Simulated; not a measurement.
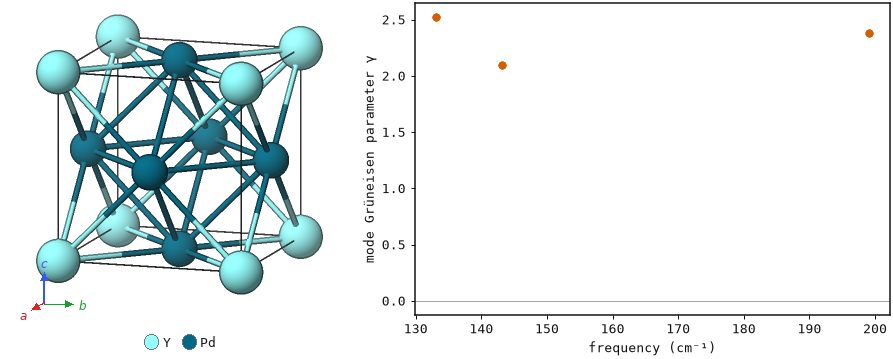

The figure shows the mode Grüneisen parameters against frequency for YPd₃, space group Pm-3m (No. 221). The cell is drawn beside the plot.

The given structure:
```
CELL_PARAMETERS angstrom
4.01643 0.00000 0.00000
0.00000 4.01643 0.00000
0.00000 0.00000 4.01643
ATOMIC_POSITIONS crystal
Y 0.00000 0.00000 0.00000
Pd 0.00000 0.50000 0.50000
Pd 0.50000 0.00000 0.50000
Pd 0.50000 0.50000 0.00000
```

Method: mode Grüneisen parameters, minus d ln(frequency) over d ln(volume), from cells at 0.98 and 1.02 times the rest volume with shape and atoms relaxed, modes matched by rank; plane waves with PAW datasets, Γ-centred k mesh. Level: LDA, no spin polarisation.

```json
{"setting": "wave cutoff", "value": "420 eV"}
{"setting": "k mesh", "value": "10×10×10"}
{"setting": "occupations", "value": "Fermi–Dirac"}
{"setting": "smearing width", "value": "0.15 eV"}
{"setting": "phonon method", "value": "linear response"}
{"setting": "q mesh", "value": "1×1×1"}
```

What range do the mode Grüneisen parameters cover, and does any mode soften under pressure?

They run from 2.10 to 2.52; none is negative, so every mode shown stiffens under compression.

Limits of the calculation: metal sensitive to the k mesh.

Wall-clock times: LDA single point (2 runs, 4 atoms), 9.3 to 13 s each; LDA cell relaxation (4 atoms), 37 s; LDA phonon run (3 runs), 4 to 4.6 min each. They ran on one thread of Arm Neoverse V1 or Intel Xeon Platinum 8259CL (Skylake/Cascade Lake). This isn't a like-for-like benchmark. The hosts were shared, so the times are rough. The program was a development build.
